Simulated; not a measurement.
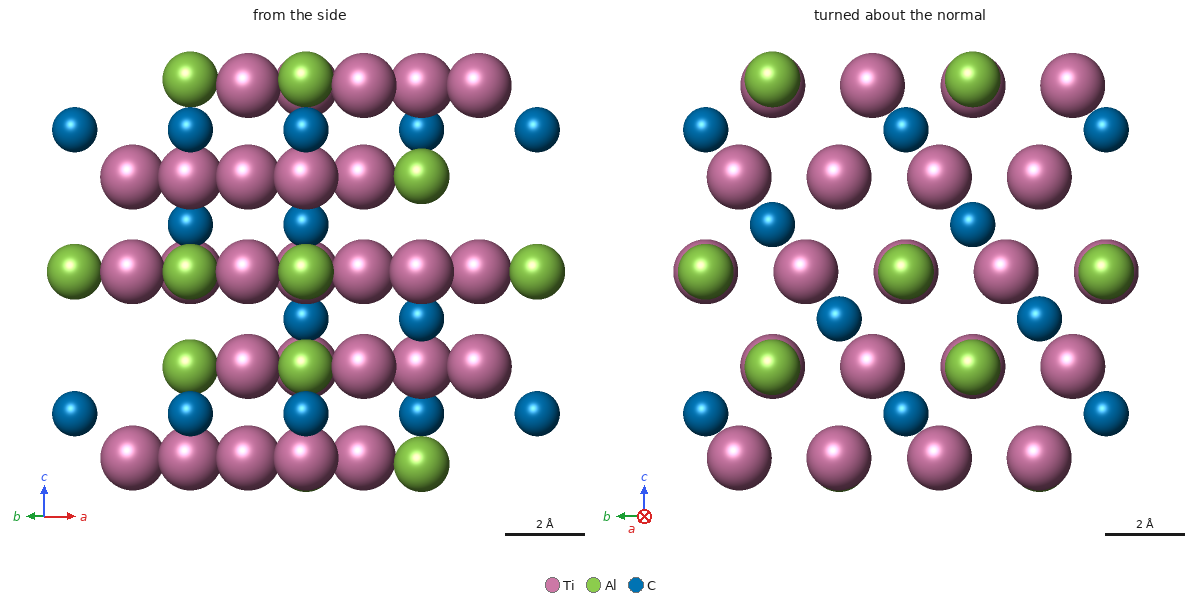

A spheres-only picture of a periodic slab, seen from the side and turned about the normal. The surface normal points up in side views; the vacuum is left out. 1×2 cells are drawn in the plane, with atoms at the edges repeated.

The cell holds 15 Ti, 5 Al, 4 C. The slab was cut from bulk Ti3AlC (Pm-3m).

**Which species face the vacuum on either side?**

The top face ends in Al and Ti, the bottom face in Al and Ti. The two faces are alike.

**What is its extent along the surface normal?**

About 10 Å from the lowest to the highest atom.

**State the number of planes and their content from above.**

Nine planes: Ti3Al / C / Ti3Al / C / Ti3Al / C / Ti3Al / C / Ti3Al.

**Which crystal face is exposed?**

(1 1 1).

The initial geometry was a structure based on an entry of the Materials Project, from which, or from its relaxed cell, a slab was cut. The atoms were relaxed in a fixed cell with DFT PBE, scalar-relativistic, plane waves, PAW.

The PBE relaxation behind this (24 atoms in its input) needed 5.2 min of wall time on 2 threads of Intel Xeon at 2.5 GHz (Skylake/Cascade Lake), with a peak memory of 1.6 GiB. The host was shared, so the time is rough. The program was a development build.
